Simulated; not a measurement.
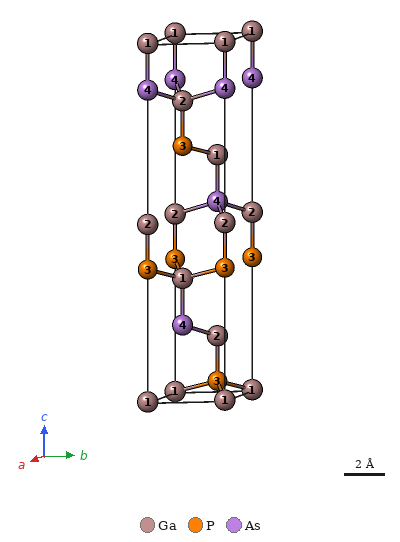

**Figure 1.** The input geometry (ball-and-stick view of the cell 3 times as large as that of the calculation, set on its symmetry axes, seen slightly off an axis; atoms are numbered from 1 in the order of the input). Near neighbours in the crystal (not all of them lie inside the picture): Ga has 1 As at 2.37 Å and 3 P at 2.36 Å; Ga has 3 As at 2.39 Å and 1 P at 2.29 Å; P has 4 Ga at 2.29 to 2.36 Å; As has 4 Ga at 2.37 to 2.39 Å.

## Band-structure calculation of Ga$_{2}$AsP (part 1 of 2)

Ga$_{2}$AsP (4 atoms in the cell), computed with DFT, HSE06, plane waves, PAW, no spin polarisation (unnamed code).

The structure derives from a Materials Project entry. The geometry comes from this level: r2SCAN (a point of a series of strains). It belongs to a series of runs on one base structure; here: uniaxial_z strain -5.5%. Figures and captions count atoms from 1; the log counts them from 0 in places.

### The input
```yaml
crystal:
  lattice:
    - [1.9649262765, 1.1344507147, 6.0681480997]
    - [-1.9649262765, 1.1344507147, 6.0681480997]
    - [0.0, -2.2689014294, 6.0681480997]
  atoms:
    - { symbol: Ga, position: [0.9959860793, 0.9959860793, 0.9959860793] }
    - { symbol: Ga, position: [0.5009262692, 0.5009262692, 0.5009262692] }
    - { symbol: P, position: [0.6267748945, 0.6267748945, 0.6267748945] }
    - { symbol: As, position: [0.1263127471, 0.1263127471, 0.1263127471] }
kpoints:
  mp_grid: { grid: [6, 6, 6] }
  band_path:
    path:
      - [0.0, 0.0, 0.0]
      - [-0.5, -0.5, -0.5]
      - [-0.5, -0.1874835203, -0.8125164797]
      - [-0.1874835203, 0.1874835203, -0.5]
      - [0.0, 0.0, -0.5]
      - [0.0, 0.3437417602, -0.3437417602]
      - [-0.3437417602, 0.0, -0.6562582398]
      - [-0.5, 0.0, -0.5]
    npoints: 1
hamiltonian:
  xc: hse06
scf:
  occupations: { method: fixed }
  n_extra_bands: 5
output:
  forces: true
  stress: true
  eigenvalues: true
```

Hardware: 4 threads of AMD EPYC (Zen 5), 32 GiB of memory available, shared host.

Command:
```bash
dft run input.yaml --threads 4 --pin off --max-ram 4608MiB --backend cpu --events-out ev --progress --plain --runs-dir out
```

### Log
```
Warning: output.stress: scf.convergence.dr2_threshold = 1e-7 eV (the SCF's general default) is looser than the 4e-10 eV advised for a printed stress (1e-10 eV for each atom of the cell: 4). What an SCF threshold leaves in a stress goes as its square root, and in the free energy as the threshold itself, and one threshold admits the most on a small cell: of the crystals measured, under no hybrid functional and no lock of the moments, on runs that ended without the residual-converged pass, on stresses that held no estimate of that error, the worst erred by over 100 MPa in a component at 1e-7 eV an atom and by under 5 at 1e-10. Set scf.convergence.dr2_threshold to 4e-10 eV or tighter. The threshold is an SCF's pass mark: one that does not reach it within its budget of iterations ends unconverged, or closes short of it on a stop that the run arms, and scf.convergence.dr2_threshold's page says what that costs each kind of run
Warning: output.stress: scf.exx.energy_threshold = 1e-6 eV is looser than the 4e-8 eV advised for a stress under a hybrid functional (1e-8 eV for each atom of the cell: 4). Every SCF of the exchange loop can meet its threshold on dr2 while the loop round them stops early: no threshold on dr2 bounds what that leaves in the stress. Set scf.exx.energy_threshold to 4e-8 eV or tighter. The threshold is the loop's pass mark: a loop that does not reach it within its budget of cycles ends unconverged, and scf.exx.energy_threshold's page has the law
basis.fft_grid_basis auto: the FFT boxes are laid along the combinations [[1, 0, -1], [0, 1, -1], [0, 0, 1]] of the cell's own vectors, 3.930, 3.930 and 6.478 Å long. The dense box has 27×27×45 points. Along the cell's own vectors, as sized, it would have 45×45×45, 2.78 times as many. Of the 6 symmetry operations that the crystal satisfies within crystal.symmetry.tolerance (time reversal apart; of a slab, those that keep its plane) the dense box along the cell's own vectors carries 6, and the one as laid loses 4 of those. basis.fft_grid_basis: typed keeps the cell's own vectors: state it where this run's energies or levels are differenced outside the engine with another run's, or held beside a run that keeps those vectors.
scf.n_extra_bands = 5 over 23 filled bands (N_el = 46.0): the run solves 28 bands
Engine: dft, x86_64-unknown-linux-gnu
Pseudopotentials: kind: paw
Pseudopotential: Ga, paw, valence charge 13, recommended cutoff 420 eV (normal), Ga.paw
Pseudopotential: P, paw, valence charge 5, recommended cutoff 420 eV (normal), P.paw
Pseudopotential: As, paw, valence charge 15, recommended cutoff 420 eV (normal), As.paw
Functional definition: HSE06
  parameter a = 0.25
  parameter omega = 0.11/bohr
  exchange = pbe_x - a*pbe_x_sr(omega) + a*exact_x_sr(omega)
  correlation = pbe_c
davidson cushion auto → on  (no smearing: the cushion is to keep the highest requested band from converging to the state above it; pin scf.eigensolver.cushion to override)
Crystal: 4 atoms, lattice volume = 81.159 Å³
Basis set: ecut = 420 eV, 1635 PW (Γ), FFT grids on a1−a3, a2−a3, a3, exchange–correlation on 54×54×90 points (8 copies of the dense FFT grid, shifted against one another)
Bands: 28, of which v1, the nominal top of the filled ones, is band 23 counted from 1 (22 counted from 0)
Symmetry: 6 space group operations
Space group: R3m (ITA 160), of the structure as read, at distance tolerance 4.3e-5 Å
k-points: 32 of 216 (time reversal used)
Non-local potential: Ga, projectors of the file, l = 0: 2, l = 1: 2, l = 2: 3, l = 3: 1
Non-local potential: P, projectors of the file, l = 0: 2, l = 1: 2, l = 2: 2
Non-local potential: As, projectors of the file, l = 0: 2, l = 1: 2, l = 2: 3, l = 3: 1
PAW form: soft (Blöchl's): semilocal exchange-correlation on the pseudo side does not see the compensation charge
PAW frozen core: Ga, regenerated for the run's functional, and the local potential with it (the file was generated under x = pbe(κ = 0.804, μ = 0.2195149727645171), c = pbe(β = 0.06672455060314922))
PAW frozen core: P, regenerated for the run's functional, and the local potential with it (the file was generated under x = pbe(κ = 0.804, μ = 0.2195149727645171), c = pbe(β = 0.06672455060314922))
PAW frozen core: As, regenerated for the run's functional, and the local potential with it (the file was generated under x = pbe(κ = 0.804, μ = 0.2195149727645171), c = pbe(β = 0.06672455060314922))
PAW one-centre angular grid: Ga, 590 points (default); XC on 64 Gauss nodes
PAW one-centre angular grid: P, 110 points (default); XC on 64 Gauss nodes
PAW one-centre angular grid: As, 590 points (default); XC on 64 Gauss nodes
Initial density: superposition of atomic densities (neutral atoms: chi_scale 0, normalization atom), corrected by the library's trained network
Initial wavefunctions: pseudopotential atomic-orbital guess
Functional: x = pbe(κ = 0.804, μ = 0.2195149727645171), c = pbe(β = 0.06672455060314922), warm-up for x = pbe(κ = 0.804, μ = 0.2195149727645171) + 0.25 (exact − pbe) at short range (hse, ω = 0.20786987370883472 Å⁻¹), c = pbe(β = 0.06672455060314922); HSE06 as pw.x's `hse` composes it (authors' and Libxc's form: `xc: wpbeh`)
SCF iter   1: F=—  HF=-13179.117548 eV  |F-HF|=—  |Δ(HF+E_count)|=         —  Δρ=1.49e-3  dr2=3.55e-3  ethr=1.77e-3  ⟨swp⟩=7.1  Hψ=3848  notcnv=0
preconditioner: auto → none  [insulator: Δε(μ)=0.604 eV  Ē_g=14.490 eV  n_scr=22 (ndim 8)  ℏωp=24.7 eV  f_vac=0.032]
SCF iter   2: F=—  HF=-13179.117250 eV  |F-HF|=—  |Δ(HF+E_count)|=   2.98e-4  Δρ=6.28e-4  dr2=5.70e-4  ethr=7.72e-6  ⟨swp⟩=5.1  Hψ=3091  notcnv=0  defer=1
SCF iter   3: F=—  HF=-13179.117184 eV  |F-HF|=—  |Δ(HF+E_count)|=   6.55e-5  Δρ=2.69e-4  dr2=8.61e-5  ethr=1.24e-6  ⟨swp⟩=3.8  Hψ=2360  notcnv=0
SCF iter   4: F=-13179.117220 eV  HF=-13179.117220 eV  |F-HF|=4.15e-7  |Δ(HF+E_count)|=   3.53e-5  Δρ=1.29e-4  dr2=1.87e-5  ethr=1.87e-7  ⟨swp⟩=3.8  Hψ=2528  notcnv=0
SCF 1 stopped early in 4 iterations: F = -13179.117220 eV  dr2 = 1.87e-5
  greatest PAW one-centre occupation: 0.999 electrons in one spin orbital (limit 2), on the As atom at site 3 (counted from 0), in its partial waves of l = 2
Initial density: handed on by an earlier stage of this run
Initial wavefunctions: those handed on with the density
Functional: x = pbe(κ = 0.804, μ = 0.2195149727645171) + 0.25 (exact − pbe) at short range (hse, ω = 0.20786987370883472 Å⁻¹), c = pbe(β = 0.06672455060314922); HSE06 as pw.x's `hse` composes it (authors' and Libxc's form: `xc: wpbeh`)
Exchange kernel: α = 0.2500, screened, ω = 0.2079 Å⁻¹, Wigner–Seitz truncation, v(0) = 1046.7350 eV·Å³, q-mesh 6×6×6, nearest image of the exchange supercell L = 23.58 Å, pair-density grid 24×24×45, without the augmentation charges, whose exchange is taken in its separable form by FFT convolution over the k-point mesh (the finest that the files' search goes to), smooth part of the exact exchange by density-matrix convolution
Frozen-core exchange: fock
SCF iter   1: F=—  HF=-13182.016214 eV  |F-HF|=—  |Δ(HF+E_count)|=         —  Δρ=1.33e-2  dr2=5.75e-2  ethr=4.05e-7  ⟨swp⟩=7.9  Hψ=5134  notcnv=0
preconditioner: auto → none  [insulator: Δε(μ)=1.311 eV  Ē_g=17.173 eV  n_scr=22 (ndim 8)  ℏωp=24.7 eV  f_vac=0.028]
SCF iter   2: F=—  HF=-13181.981791 eV  |F-HF|=—  |Δ(HF+E_count)|=   3.44e-2  Δρ=2.68e-3  dr2=4.79e-3  ethr=4.05e-7  ⟨swp⟩=5.0  Hψ=4207  notcnv=0
SCF iter   3: F=—  HF=-13181.997367 eV  |F-HF|=—  |Δ(HF+E_count)|=   1.56e-2  Δρ=3.24e-3  dr2=2.93e-3  ethr=4.05e-7  ⟨swp⟩=4.5  Hψ=3794  notcnv=0
SCF iter   4: F=—  HF=-13181.997090 eV  |F-HF|=—  |Δ(HF+E_count)|=   2.76e-4  Δρ=1.19e-3  dr2=5.27e-4  ethr=4.05e-7  ⟨swp⟩=4.0  Hψ=3216  notcnv=0
SCF iter   5: F=—  HF=-13181.997122 eV  |F-HF|=—  |Δ(HF+E_count)|=   3.11e-5  Δρ=1.35e-4  dr2=5.51e-5  ethr=4.05e-7  ⟨swp⟩=3.0  Hψ=2272  notcnv=0
SCF iter   6: F=—  HF=-13181.997568 eV  |F-HF|=—  |Δ(HF+E_count)|=   4.46e-4  Δρ=2.37e-4  dr2=2.22e-5  ethr=5.26e-8  ⟨swp⟩=4.8  Hψ=3485  notcnv=0
iter 7 solved again at ethr=3.38e-10 eV; its pass at ethr=4.74e-8 eV (dr2=1.56e-7 eV) is discarded
SCF iter   7: F=-13181.997551 eV  HF=-13181.997551 eV  |F-HF|=7.08e-8  |Δ(HF+E_count)|=   1.65e-5  Δρ=1.50e-5  dr2=5.25e-7  ethr=3.38e-10  ⟨swp⟩=3.1  Hψ=5191  notcnv=0
SCF 2 stopped early in 7 iterations: F = -13181.997551 eV  dr2 = 5.25e-7
  Residual-converged pass: ⟨swp⟩=3.0  Hψ=1889  notcnv=0  max |occ|·‖R‖ = 6.3e-6 eV (tolerance 6.7e-6 eV)  dr2=5.25e-7  dr2_onsite=1.58e-8  max |Δocc| = 0.0e0
hybrid outer 1: dexx = +1.900e-2 eV, tail = 8.54e-5 eV
Exchange kernel: α = 0.2500, screened, ω = 0.2079 Å⁻¹, Wigner–Seitz truncation, v(0) = 1046.7350 eV·Å³, q-mesh 6×6×6, nearest image of the exchange supercell L = 23.58 Å, pair-density grid 24×24×45, without the augmentation charges, whose exchange is taken in its separable form by FFT convolution over the k-point mesh (the finest that the files' search goes to), smooth part of the exact exchange by density-matrix convolution
Frozen-core exchange: fock
SCF iter   1: F=—  HF=-13181.997431 eV  |F-HF|=—  |Δ(HF+E_count)|=         —  Δρ=6.70e-5  dr2=4.65e-6  ethr=9.28e-7  ⟨swp⟩=3.2  Hψ=2137  notcnv=0
preconditioner: auto → none  [insulator: Δε(μ)=1.364 eV  Ē_g=16.984 eV  n_scr=22 (ndim 8)  ℏωp=24.7 eV  f_vac=0.028]
SCF iter   2: F=—  HF=-13181.997431 eV  |F-HF|=—  |Δ(HF+E_count)|=   3.45e-7  Δρ=2.89e-5  dr2=6.45e-7  ethr=8.68e-9  ⟨swp⟩=4.0  Hψ=3339  notcnv=0
SCF iter   3: F=—  HF=-13181.997433 eV  |F-HF|=—  |Δ(HF+E_count)|=   1.78e-6  Δρ=1.58e-5  dr2=2.33e-7  ethr=7.79e-10  ⟨swp⟩=4.3  Hψ=3026  notcnv=0
SCF iter   4: F=—  HF=-13181.997433 eV  |F-HF|=—  |Δ(HF+E_count)|=   6.01e-8  Δρ=1.77e-6  dr2=1.04e-8  ethr=4.51e-10  ⟨swp⟩=3.0  Hψ=2318  notcnv=0
SCF iter   5: F=—  HF=-13181.997433 eV  |F-HF|=—  |Δ(HF+E_count)|=   3.10e-8  Δρ=1.71e-6  dr2=2.92e-9  ethr=1.23e-11  ⟨swp⟩=5.4  Hψ=3114  notcnv=0  defer=9
SCF iter   6: F=-13181.997433 eV  HF=-13181.997433 eV  |F-HF|=7.31e-10  |Δ(HF+E_count)|=   6.80e-9  Δρ=4.89e-7  dr2=3.96e-10  ethr=4.33e-12  ⟨swp⟩=4.0  Hψ=3223  notcnv=0
SCF 3 converged in 6 iterations: F = -13181.997433 eV  dr2 = 3.96e-10
  Residual-converged pass: ⟨swp⟩=2.1  Hψ=1606  notcnv=0  max |occ|·‖R‖ = 6.1e-7 eV (tolerance 6.3e-7 eV)  dr2=3.97e-10  dr2_onsite=1.20e-9  max |Δocc| = 0.0e0
```

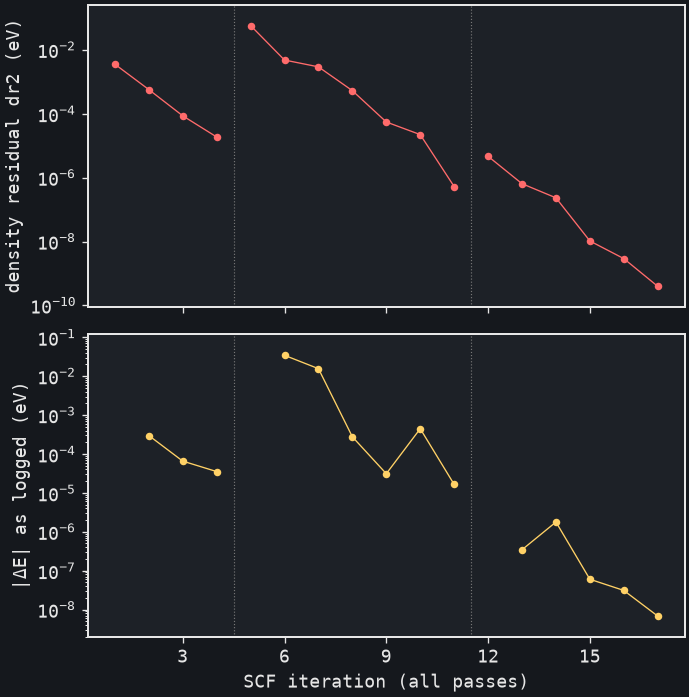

**Figure 2.** Convergence of the self-consistent field: density residual dr2 and size of the energy change against the SCF iteration. The run starts with a semilocal functional; after that each stretch between dotted lines is one SCF of the hybrid functional between two exact rebuilds of the exchange operator by the outer loop. Early passes are stopped at a loose threshold. The passes take 4, 7 and 6 iterations.

Timing: the HSE06 single point behind this (4 atoms in its input) took 83 s (wall time) on 4 threads of AMD EPYC 9R45 (Zen 5). The machine was shared, and the unnamed code was a development build.
